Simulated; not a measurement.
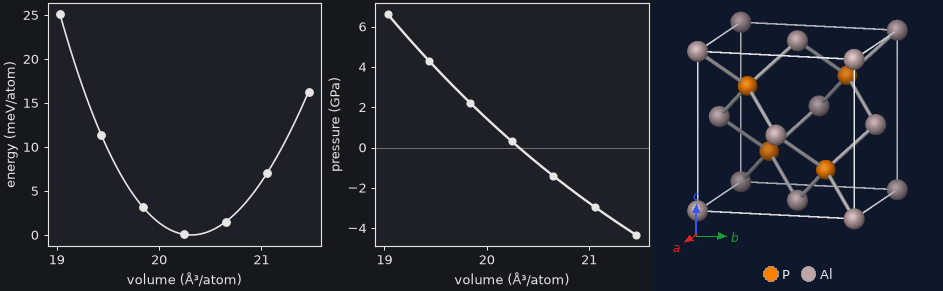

Plotted: energy and pressure against volume for AlP, space group F-43m (No. 216). The conventional cell is drawn beside the plot.

Cell as given: a = 3.854 Å, b = 3.854 Å, c = 3.854 Å, α = 60.00°, β = 60.00°, γ = 60.00°; 2 atoms.

Calculation: plane-wave DFT, no spin polarisation; energies at scaled volumes of the given cell, shape and fractions fixed, counted from the fit's minimum, third-order Birch-Murnaghan fit. Level: PBE with D3(BJ)+ATM.

- k mesh: 8×8×8
- occupations: fixed
- potentials: JTH PAW
- wave cutoff: 840 eV
- density cutoff: 3360 eV

Question: How stiff is the solid, and where is its volume at rest?

Answer: A third-order Birch–Murnaghan fit gives V0 = 20.32 Å³/atom, B0 = 88.7 GPa and B′ = 4.1.

Question: What does the pressure do across the range?

Answer: It falls from 6.62 GPa at volume 19.03 Å³/atom to −4.34 GPa at 21.46 Å³/atom, and changes sign near 20.32 Å³/atom.

The computed values:

```tsv
volume (Å³/atom)	energy (meV/atom)	pressure (GPa)
19.03	25.09	6.62
19.44	11.34	4.30
19.84	3.18	2.20
20.25	0.06	0.30
20.65	1.50	-1.41
21.06	7.04	-2.95
21.46	16.28	-4.34
```

Time and hardware: the run behind this (2 atoms in its input) took 27 s of wall time on one thread of Arm Neoverse V1. The host was shared, and the program was a development build.
